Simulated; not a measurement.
CO2: field-gradient calculation (part 2 of 2)

Continued. System: CO2 (12 atoms in the cell). Method: DFT, r2SCAN, plane-wave PAW, default files, scalar-relativistic, no spin polarisation; cutoff 500 eV, 2×6×4 k-mesh, Fermi–Dirac smearing of 0.02 eV. The structure derives from a Materials Project entry. It belongs to a series of runs on one base structure; here: functional r2SCAN.

Geometry of the input (Å; fractional positions):
```
10.9947  0.0000  0.0000
0.0000  3.7668  0.0000
0.0000  0.0000  5.5833
C  0.6638  0.2373  0.1023
C  0.3362  0.7627  0.6023
C  0.8362  0.7373  0.6023
C  0.1638  0.2627  0.1023
O  0.5654  0.3277  0.0486
O  0.4346  0.6723  0.5486
O  0.9346  0.8277  0.5486
O  0.0654  0.1723  0.0486
O  0.7625  0.1467  0.1571
O  0.2374  0.8533  0.6571
O  0.7375  0.6467  0.6571
O  0.2626  0.3533  0.1571
```

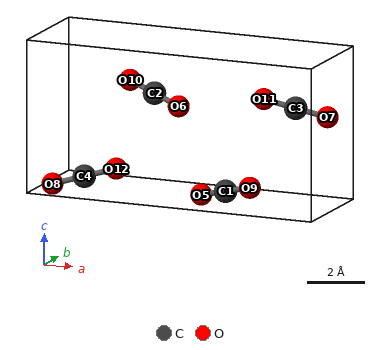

Figure 1. The input geometry (ball-and-stick view of the cell of the calculation, seen slightly off an axis; atoms are numbered from 1 in the order of the input).

Log, continued:
```
--- PAW observables at the nuclei: V_zz in 10²¹ V/m², potentials from the cell's mean, atoms counted from 1 ---
  atom   1  C  V_zz =    -3.502212   η = 0.0134   by run symmetry: allowed
            electrostatic potential = -402.167099 V   contact ρ = 866.924079 e/Å³
  atom   2  C  V_zz =    -3.502212   η = 0.0134   by run symmetry: allowed
            electrostatic potential = -402.167099 V   contact ρ = 866.924079 e/Å³
  atom   3  C  V_zz =    -3.502212   η = 0.0134   by run symmetry: allowed
            electrostatic potential = -402.167099 V   contact ρ = 866.924079 e/Å³
  atom   4  C  V_zz =    -3.502212   η = 0.0134   by run symmetry: allowed
            electrostatic potential = -402.167099 V   contact ρ = 866.924079 e/Å³
  atom   5  O  V_zz =    +7.484834   η = 0.0575   by run symmetry: allowed   C_q = -4.6295 MHz
            electrostatic potential = -612.040909 V   contact ρ = 2155.085050 e/Å³
  atom   6  O  V_zz =    +7.484834   η = 0.0575   by run symmetry: allowed   C_q = -4.6295 MHz
            electrostatic potential = -612.040909 V   contact ρ = 2155.085050 e/Å³
  atom   7  O  V_zz =    +7.484834   η = 0.0575   by run symmetry: allowed   C_q = -4.6295 MHz
            electrostatic potential = -612.040909 V   contact ρ = 2155.085050 e/Å³
  atom   8  O  V_zz =    +7.484834   η = 0.0575   by run symmetry: allowed   C_q = -4.6295 MHz
            electrostatic potential = -612.040909 V   contact ρ = 2155.085050 e/Å³
  atom   9  O  V_zz =    +8.154050   η = 0.0265   by run symmetry: allowed   C_q = -5.0435 MHz
            electrostatic potential = -611.963535 V   contact ρ = 2154.772893 e/Å³
  atom  10  O  V_zz =    +8.154050   η = 0.0265   by run symmetry: allowed   C_q = -5.0435 MHz
            electrostatic potential = -611.963535 V   contact ρ = 2154.772893 e/Å³
  atom  11  O  V_zz =    +8.154050   η = 0.0265   by run symmetry: allowed   C_q = -5.0435 MHz
            electrostatic potential = -611.963535 V   contact ρ = 2154.772893 e/Å³
  atom  12  O  V_zz =    +8.154050   η = 0.0265   by run symmetry: allowed   C_q = -5.0435 MHz
            electrostatic potential = -611.963535 V   contact ρ = 2154.772893 e/Å³
--- Band table (eV; the first three rows and the last of 24) ---
  k-point 0: bands = ["-25.6344", "-25.6158", "-25.5246", "-25.5170", "-24.4821", "-24.4781", "-24.4722", "-24.4606", "-9.7633", "-9.6977", "-9.6606", "-9.4844", "-8.5345", "-8.5048", "-8.3550", "-8.3202", "-8.2553", "-8.0516", "-7.9776", "-7.9339", "-7.8249", "-7.7874", "-7.7349", "-7.6762", "-4.6289", "-4.4687", "-4.4577", "-4.4417", "-4.3880", "-4.3492", "-4.2967", "-4.2507", "2.9172", "3.8872", "4.3722", "4.5071", "4.5881", "4.7016", "4.8265", "4.8318", "4.8495", "5.1350", "5.4987", "6.5386"]
  k-point 1: bands = ["-25.6173", "-25.6022", "-25.5377", "-25.5343", "-24.4812", "-24.4755", "-24.4741", "-24.4632", "-9.7622", "-9.7145", "-9.6277", "-9.5036", "-8.5800", "-8.4426", "-8.4414", "-8.2504", "-8.1518", "-8.0518", "-7.9458", "-7.9101", "-7.8353", "-7.8312", "-7.7689", "-7.7573", "-4.5839", "-4.4748", "-4.4682", "-4.4405", "-4.4107", "-4.3489", "-4.3037", "-4.2983", "3.3060", "4.2273", "4.4819", "4.5649", "4.6449", "4.7633", "4.7700", "4.8094", "4.8892", "5.0479", "5.4046", "5.7729"]
  k-point 2: bands = ["-25.5760", "-25.5760", "-25.5696", "-25.5696", "-24.4781", "-24.4781", "-24.4694", "-24.4694", "-9.7460", "-9.7460", "-9.5585", "-9.5585", "-8.5687", "-8.5687", "-8.2827", "-8.2827", "-7.9919", "-7.9919", "-7.9330", "-7.9330", "-7.8646", "-7.8646", "-7.8484", "-7.8484", "-4.4879", "-4.4879", "-4.4836", "-4.4836", "-4.3871", "-4.3871", "-4.3291", "-4.3291", "4.2998", "4.2998", "4.6952", "4.6952", "4.7292", "4.7292", "4.7762", "4.7762", "4.9325", "4.9325", "4.9975", "4.9975"]
  k-point 23: bands = ["-25.5545", "-25.5545", "-25.5275", "-25.5275", "-24.4822", "-24.4822", "-24.4546", "-24.4546", "-9.6815", "-9.6815", "-9.6427", "-9.6427", "-8.5479", "-8.5479", "-8.5007", "-8.5007", "-8.2515", "-8.2515", "-8.1579", "-8.1579", "-7.9137", "-7.9137", "-7.8049", "-7.8049", "-4.5838", "-4.5838", "-4.5794", "-4.5794", "-4.4150", "-4.4150", "-4.3294", "-4.3294", "4.4343", "4.4343", "4.4905", "4.4905", "4.9925", "4.9925", "5.0797", "5.0797", "6.6018", "6.6018", "6.6269", "6.6269"]
--- Löwdin populations: 12 sites ---
  site symbol       q [e]
     0      C      3.1975
     1      C      3.1975
     2      C      3.1975
     3      C      3.1975
     4      O      6.2646
     5      O      6.2646
     6      O      6.2646
     7      O      6.2646
     8      O      6.3055
     9      O      6.3055
    10      O      6.3055
    11      O      6.3055
  spilling = 0.014526 (of n_electrons = 64.000000)
```

File populations.tsv:
```
# site	symbol	l	j	q
# orbitals = lowdin
# n_electrons = 64.000000
# spilling = 0.014526
0	C	0_2S	-	0.763602
0	C	1_2P	-	2.433856
1	C	0_2S	-	0.763602
1	C	1_2P	-	2.433856
2	C	0_2S	-	0.763602
2	C	1_2P	-	2.433856
3	C	0_2S	-	0.763602
3	C	1_2P	-	2.433856
4	O	0_2S	-	1.659132
4	O	1_2P	-	4.605496
5	O	0_2S	-	1.659132
5	O	1_2P	-	4.605496
6	O	0_2S	-	1.659132
6	O	1_2P	-	4.605496
7	O	0_2S	-	1.659132
7	O	1_2P	-	4.605496
8	O	0_2S	-	1.661433
8	O	1_2P	-	4.644064
9	O	0_2S	-	1.661433
9	O	1_2P	-	4.644064
10	O	0_2S	-	1.661433
10	O	1_2P	-	4.644064
11	O	0_2S	-	1.661433
11	O	1_2P	-	4.644064
```

File rho_z.tsv:
```
# z_ang	rho[e/angstrom^3]
# format = dft-planar-average/11
# lattice	10.994667000	0.000000000	0.000000000
# lattice	0.000000000	3.766817000	0.000000000
# lattice	0.000000000	0.000000000	5.583264000
# sites	12
# site	6	7.297820168	0.893797871	0.571039492
# site	6	3.696846832	2.873019129	3.362671492
# site	6	9.194180332	2.777206371	3.362671492
# site	6	1.800486668	0.989610629	0.571039492
# site	8	6.216615610	1.234427366	0.271469462
# site	8	4.778051390	2.532389634	3.063101462
# site	8	10.275384890	3.117835866	3.063101462
# site	8	0.719282110	0.648981134	0.271469462
# site	8	8.383983321	0.552750260	0.877130774
# site	8	2.610683679	3.214066740	3.668762774
# site	8	8.108017179	2.436158760	3.668762774
# site	8	2.886649821	1.330658240	0.877130774
0.000000	3.328347e-1
0.124073	4.267372e-1
0.248145	5.033750e-1
0.372218	5.586037e-1
0.496290	5.902406e-1
0.620363	5.937786e-1
0.744435	5.684234e-1
0.868508	5.184981e-1
0.992580	4.472628e-1
1.116653	3.572875e-1
1.240725	2.597915e-1
1.364798	1.728902e-1
1.488870	1.095571e-1
1.612943	6.960378e-2
1.737015	4.617449e-2
1.861088	3.431649e-2
1.985161	3.121911e-2
2.109233	3.607574e-2
2.233306	5.025048e-2
2.357378	7.704399e-2
2.481451	1.221551e-1
2.605523	1.919700e-1
2.729596	2.835106e-1
2.853668	3.812970e-1
2.977741	4.676628e-1
3.101813	5.337188e-1
3.225886	5.776573e-1
3.349958	5.957251e-1
3.474031	5.845078e-1
3.598103	5.462282e-1
3.722176	4.854844e-1
3.846249	4.041839e-1
3.970321	3.083829e-1
4.094394	2.139344e-1
4.218466	1.379846e-1
4.342539	8.708127e-2
4.466611	5.620022e-2
4.590684	3.901544e-2
4.714756	3.177435e-2
4.838829	3.261864e-2
4.962901	4.183216e-2
5.086974	6.178910e-2
5.211046	9.683591e-2
5.335119	1.538172e-1
5.459191	2.357829e-1
```

File v_z.tsv:
```
# z_ang	v_es[eV]	v_tot[eV]
# format = dft-planar-average/11
# xc	r2scan
# density_cutoff_ev	2000
# datasets	C=:simpson_from_first_knot:soft:shift=0	O=:simpson_from_first_knot:soft:shift=0
# lattice	10.994667000	0.000000000	0.000000000
# lattice	0.000000000	3.766817000	0.000000000
# lattice	0.000000000	0.000000000	5.583264000
# sites	12
# site	6	7.297820168	0.893797871	0.571039492
# site	6	3.696846832	2.873019129	3.362671492
# site	6	9.194180332	2.777206371	3.362671492
# site	6	1.800486668	0.989610629	0.571039492
# site	8	6.216615610	1.234427366	0.271469462
# site	8	4.778051390	2.532389634	3.063101462
# site	8	10.275384890	3.117835866	3.063101462
# site	8	0.719282110	0.648981134	0.271469462
# site	8	8.383983321	0.552750260	0.877130774
# site	8	2.610683679	3.214066740	3.668762774
# site	8	8.108017179	2.436158760	3.668762774
# site	8	2.886649821	1.330658240	0.877130774
0.000000	4.700266e-1	-7.109136e0
0.124073	-8.818882e-1	-9.095029e0
0.248145	-2.322763e0	-1.106242e1
0.372218	-3.639073e0	-1.279296e1
0.496290	-4.409004e0	-1.382615e1
0.620363	-4.485078e0	-1.393859e1
0.744435	-3.864762e0	-1.311697e1
0.868508	-2.639006e0	-1.151954e1
0.992580	-1.182582e0	-9.568901e0
1.116653	1.895780e-1	-7.587219e0
1.240725	1.456456e0	-5.606859e0
1.364798	2.556602e0	-3.742483e0
1.488870	3.521194e0	-2.045588e0
1.612943	4.137639e0	-7.875044e-1
1.737015	4.380760e0	-6.207064e-2
1.861088	4.499870e0	3.102075e-1
1.985161	4.528923e0	3.905429e-1
2.109233	4.466918e0	1.982076e-1
2.233306	4.318070e0	-2.896673e-1
2.357378	4.001689e0	-1.106738e0
2.481451	3.269573e0	-2.452276e0
2.605523	2.258528e0	-4.193708e0
2.729596	1.110358e0	-6.110516e0
2.853668	-1.965322e-1	-8.106457e0
2.977741	-1.593133e0	-1.008288e1
3.101813	-3.026470e0	-1.198838e1
3.225886	-4.108228e0	-1.341737e1
3.349958	-4.534802e0	-1.400190e1
3.474031	-4.260651e0	-1.363963e1
3.598103	-3.311449e0	-1.239486e1
3.722176	-1.909635e0	-1.055741e1
3.846249	-4.840942e-1	-8.580026e0
3.970321	8.410242e-1	-6.589914e0
4.094394	2.025072e0	-4.657282e0
4.218466	3.061977e0	-2.862515e0
4.342539	3.888818e0	-1.342696e0
4.466611	4.286753e0	-3.713565e-1
4.590684	4.450210e0	1.630554e-1
4.714756	4.525923e0	3.836343e-1
4.838829	4.509794e0	3.312681e-1
4.962901	4.402220e0	-1.075674e-2
5.086974	4.198315e0	-6.445691e-1
5.211046	3.690820e0	-1.709783e0
5.335119	2.779941e0	-3.294343e0
5.459191	1.706999e0	-5.133622e0
```

Results in brief:

```tsv
quantity	value
outcome	converged
space group (tolerance 0.01 Å)	Pna2₁ (33)
electrons treated	64
free energy	−5550.3994 eV
Fermi energy	−0.652 eV
gap on the k-point mesh	7.17 eV
pressure	−3.46 GPa
field gradient V_zz (10²¹ V/m²)	C −3.50, C −3.50, C −3.50, C −3.50, O 7.48, O 7.48, O 7.48, O 7.48 (the first 8 of 12 sites)
largest force (length of the vector)	1.491 eV/Å
hardware	1 thread of Intel Xeon @ 2.90GHz (Ice Lake), 360 GiB of memory available, shared host
wall time	71 s
peak memory	0.91 GiB
```
